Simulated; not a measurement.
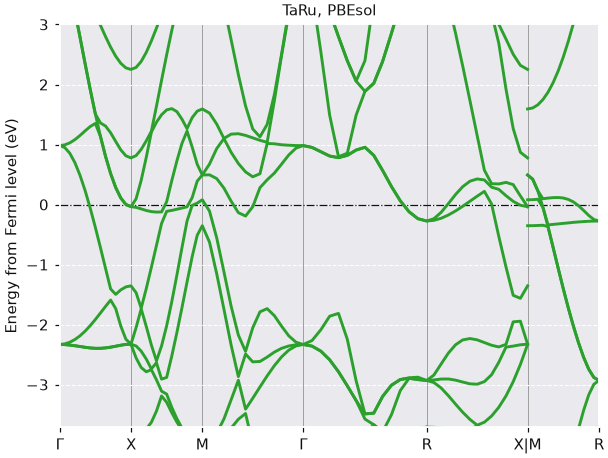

Band structure. Energies are counted from the Fermi level.

The material is CsCl-type TaRu, space group Pm-3m, 2 atoms in the cell; cubic a = 3.187 Å.

Computed with an electronic-structure code: PBEsol, built-in PAW, no spin polarisation, no spin-orbit coupling, 8×8×8 k mesh, 420 eV cutoff, Fermi-Dirac smearing of 0.05 eV.

> Metal, semiconductor or insulator?

A metal: bands cross the Fermi level along this path.

> Which levels at M lie nearest to the Fermi level?

At M the nearest levels lie 0.35 eV below and 0.08 eV above the Fermi level.

Spin-orbit coupling is left out, which matters for Ta. The PAW data sets were made with another functional. The cell is at −11 GPa in this functional.

Timing: the PBEsol band structure behind this (2 atoms in its input) needed 2 s of wall time on 2 threads of AMD EPYC 7R43 (Zen 3), with a peak memory of 0.38 GiB. The host was shared with other jobs. The program was a development build.
